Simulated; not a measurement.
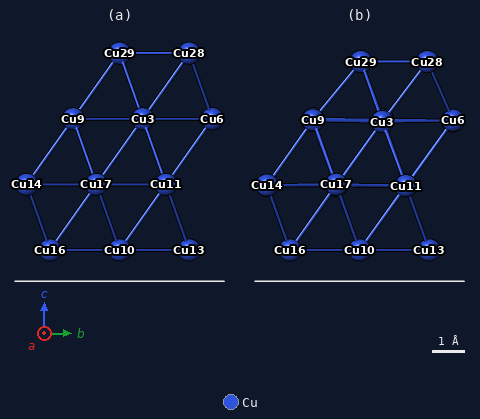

The structure of a slab of composition Cu (cut from the Fm-3m phase) before (left) and after (right) a constrained relaxation, at one scale.

The picture is a ball-and-stick view of the cell of the calculation, outlined in the plane, without the vacuum (origin shifted), seen along the a axis.

Case: island of 2 atoms. 9 atoms are held fixed.

Computed with DFT PBE, scalar-relativistic, plane waves, PAW. (plane-wave cutoff 420 eV; k-point mesh 6 × 6 × 1; occupations gaussian; smearing width 0.1 eV; no spin polarisation; dipole correction; atoms relaxed in a fixed cell; force threshold 0.02 eV/Å; at most 45 steps)

> Summarise the run.

Over 4 geometry steps the energy falls by 0.264 eV per cell of the calculation. Largest force component: 0.92 eV/Å at the start, 0.0026 eV/Å at the end. The largest moves, 0.28 Å, are those of Cu atoms. The cell stays as it was. Among the contacts that change: Cu–Cu 2.567 → 2.400 Å, Cu–Cu 2.567 → 2.437 Å, Cu–Cu 2.567 → 2.632 Å, Cu–Cu 2.567 → 2.516 Å. Among the angles between lasting bonds that change: Cu–Cu–Cu 60.0° → 66.3°, Cu–Cu–Cu 60.0° → 64.7°, Cu–Cu–Cu 120.0° → 124.0°. Cost: 13 min on 4 threads of AMD EPYC 7R13 Processor (Zen 3), with other jobs on the host, peak memory 6.8 GiB.
